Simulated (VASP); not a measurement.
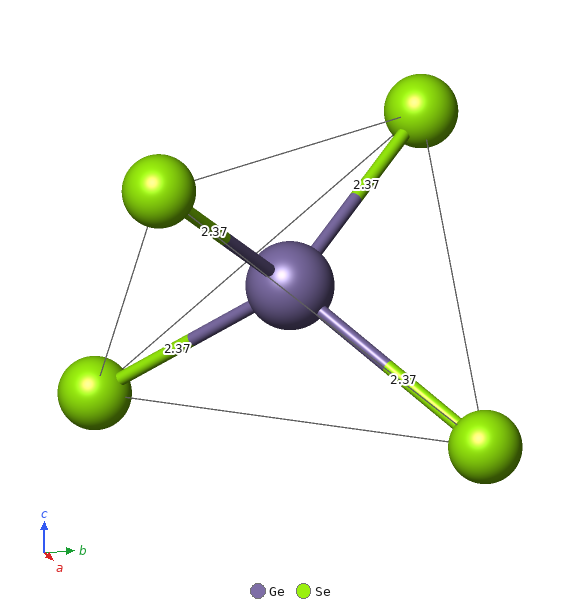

The GeSe4 unit about Ge in GeSe2. Origin: a cell listed in the Materials Project, as set up for an electronic-structure calculation.

GeSe2, space group I-42d (No. 122), a = 5.937 Å, b = 5.937 Å, c = 9.571 Å, α = 90.00°, β = 90.00°, γ = 90.00°

```
site  Wyckoff       x       y       z
  Se       8d  0.7500  0.7380  0.3750
  Ge       4a  0.0000  0.0000  0.0000
```

> Give the distortion indices.

It is closest to the tetrahedron.

```tsv
measure	value
mean bond length	2.373 Å
bond-length distortion index (Baur)	0.000
effective coordination number (Hoppe)	4.00
shape measure against the tetrahedron	0.75
shape measure against the see-saw	6.90
centre off the ligands' centroid by	0.00 Å
polyhedral volume	6.70 Å³
quadratic elongation	1.016
bond-angle variance	57.7 deg²
τ4	0.86
```

Cost: the PBE single point behind this (6 atoms in its input) needed 1.7 min of wall time on one MPI rank of AMD EPYC 9R45 (Zen 5). Command: `mpirun -np 1 vasp_std > vasp.out`. The host was shared with other jobs.
